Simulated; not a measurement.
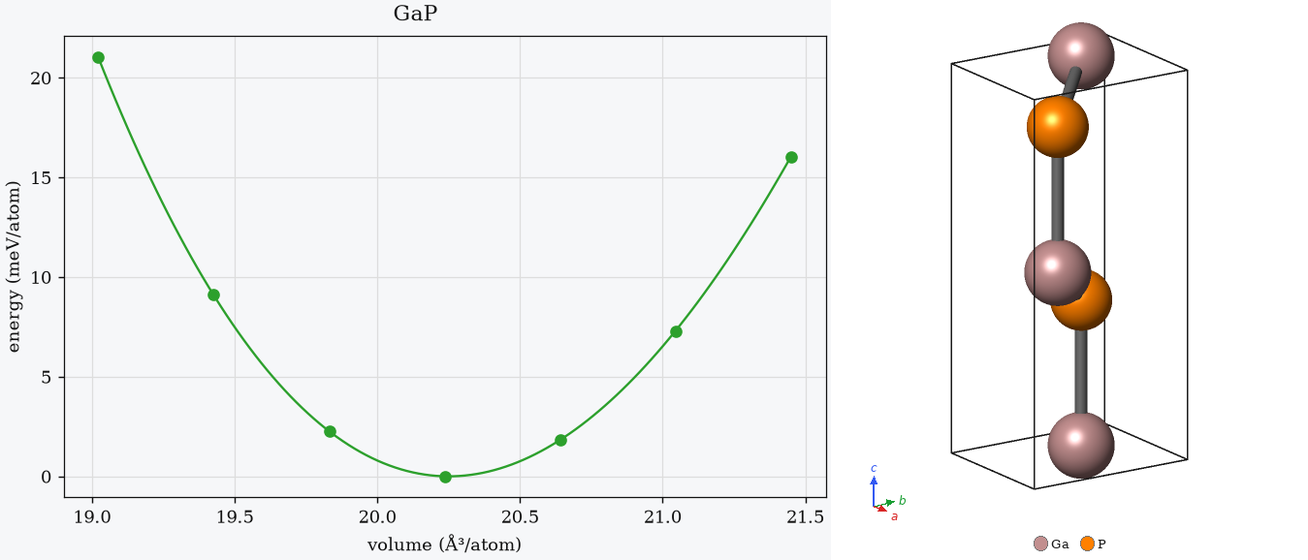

The picture above shows the energy against volume for GaP, space group P6_3mc (No. 186). The conventional cell is drawn beside the plot.

The given structure:
```cif
data_structure
_symmetry_space_group_name_H-M 'P 1'
_symmetry_Int_Tables_number 1
_cell_length_a 3.8417
_cell_length_b 3.8417
_cell_length_c 6.3329
_cell_angle_alpha 90.000
_cell_angle_beta 90.000
_cell_angle_gamma 120.000
_cell_volume 80.94
loop_
_atom_site_label
_atom_site_type_symbol
_atom_site_fract_x
_atom_site_fract_y
_atom_site_fract_z
_atom_site_occupancy
Ga1 Ga 0.33333 0.66667 0.00005 1
Ga2 Ga 0.66667 0.33333 0.50005 1
P1 P 0.33333 0.66667 0.37395 1
P2 P 0.66667 0.33333 0.87395 1
```

How it was computed, with an electronic-structure code: plane-wave DFT, no spin polarisation; energies at scaled volumes of the given cell, shape and fractions fixed, counted from the fit's minimum, third-order Birch-Murnaghan fit. Level: BLYP with D3(BJ).

k mesh 8×8×4; occupations Fermi–Dirac; smearing width 0.05 eV; potentials built-in PAW; wave cutoff 420 eV; density cutoff 1680 eV.

From this curve and the settings, what does the calculation give for the pressure at the same points?

The pressure falls from 5.81 GPa at volume 19.02 Å³/atom to −4.06 GPa at 21.45 Å³/atom, and changes sign near 20.25 Å³/atom.

```
volume (Å³/atom)  pressure (GPa)
           19.02            5.81
           19.43            3.68
           19.83            1.77
           20.24            0.06
           20.64           -1.47
           21.05           -2.84
           21.45           -4.06
```

Keep in mind: the functional was run on potentials made for another functional; the atomic fractions, and in a volume scan the shape, are frozen while scaling, which makes layered, chain and framework solids too stiff.

Timing: the BLYP+D3(BJ) equation of state behind this (4 atoms in its input) took 22 s of wall time on 2 threads of Arm Neoverse V1. The host was shared, and the program was a development build.
